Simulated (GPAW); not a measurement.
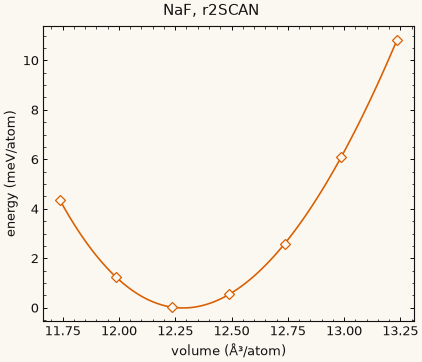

The plot gives the computed energy against volume for NaF, space group Fm-3m (No. 225).

Starting cell:
```yaml
crystal:
  lattice:
    - [0.00000, 2.32000, 2.32000]
    - [2.32000, 0.00000, 2.32000]
    - [2.32000, 2.32000, 0.00000]
  atoms:
    - { symbol: Na, position: [0.00000, 0.00000, 0.00000] }
    - { symbol: F, position: [0.50000, 0.50000, 0.50000] }
```

How it was computed, with GPAW 26.7.0: PAW DFT in plane waves, on a grid or in atomic orbitals, no spin polarisation; energies at scaled volumes of the given cell, shape and fractions fixed, counted from the fit's minimum, third-order Birch-Murnaghan fit. Level: r2SCAN.

```csv
setting,value
k mesh,10×10×10
occupations,Fermi–Dirac
smearing width,0.05 eV
potentials,GPAW PAW data sets (gpaw data 1.2.1)
wave cutoff,800 eV
program settings,basis pw
```

This calculation gives: equilibrium volume 12.29 Å³/atom and bulk modulus 53.2 GPa.

Now F is replaced by I on all its sites, which gives NaI in the same structure. The second calculation uses k mesh 7×7×7. What happens?

The equilibrium volume rises from 12.29 to 33.82 Å³/atom (+175 %) and the bulk modulus falls from 53.2 to 17.1 GPa (−68 %).

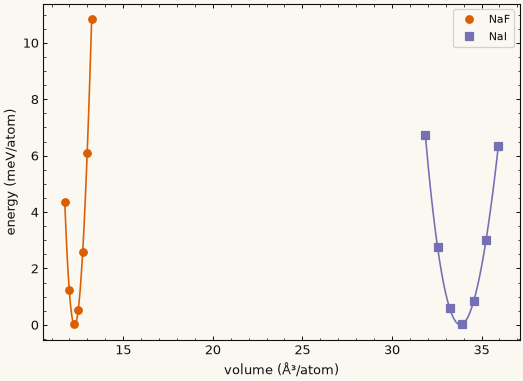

The two results together.

For both, limits of the calculation: the fit and the printed pressures may not fully agree, or the minimum may lie near the end of the range.

V0 and the bulk modulus come from third-order Birch–Murnaghan fits.

Of two timed runs behind this (r2SCAN equation of state; inputs of 2 atoms), the shorter needed 4 min of wall time and the longer 9.7 min, on one thread of Arm Neoverse V2 or Intel Xeon 6975P-C (Granite Rapids). The hosts were shared with other jobs, which can slow a run.
